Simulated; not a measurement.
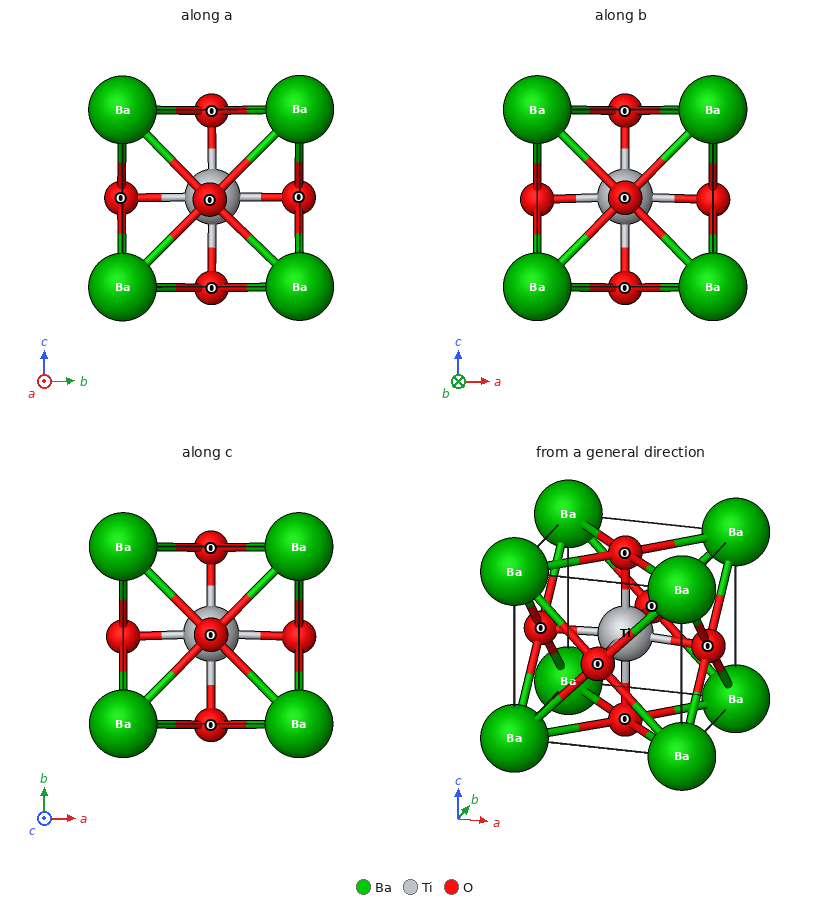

Shown here is a ball-and-stick view of the crystal, taken along the a axis, along the b axis, along the c axis and from a general direction. The frame is the unit cell; atoms at its boundary are shown with their periodic copies.

Cell parameters: a = 3.984 Å, b = 4.018 Å, c = 4.018 Å, α = 89.82°, β = 90.00°, γ = 90.00°.

Q: Work out the formula from the picture.

A: BaTiO$_{3}$. The cell holds 1 Ba, 1 Ti, 3 O, counting shared atoms by their share.

Q: To which atoms is each Ti bonded?

A: Each Ti has six O in an octahedral arrangement at about 2.0 to 2.1 Å.

Q: How far does the bonding extend?

A: The bonds build a three-dimensional framework.

Q: What pseudo-symmetry does the cell have?

A: Strictly the space group is Amm2 (No. 38, within 0.01 Å). It is a distorted form of a primitive cubic structure, space group Pm-3m (No. 221) within 0.25 Å: cubic perovskite.

Source of the structure: a structure as deposited in the Crystallography Open Database. Earlier steps of the study may have refined or changed the cell and positions. It was run through an electronic-structure code as a DFT input.

The run behind this (5 atoms in its input) took 15 s (wall time) on one thread of Intel Xeon Platinum 8488C (Sapphire Rapids), with a peak memory of 0.55 GiB. The command was `dft run input.yaml --threads 1 --pin off --max-ram 3072MiB --backend cpu --events-out ev --progress --plain --runs-dir out`. The host was shared, and the program was a development build.
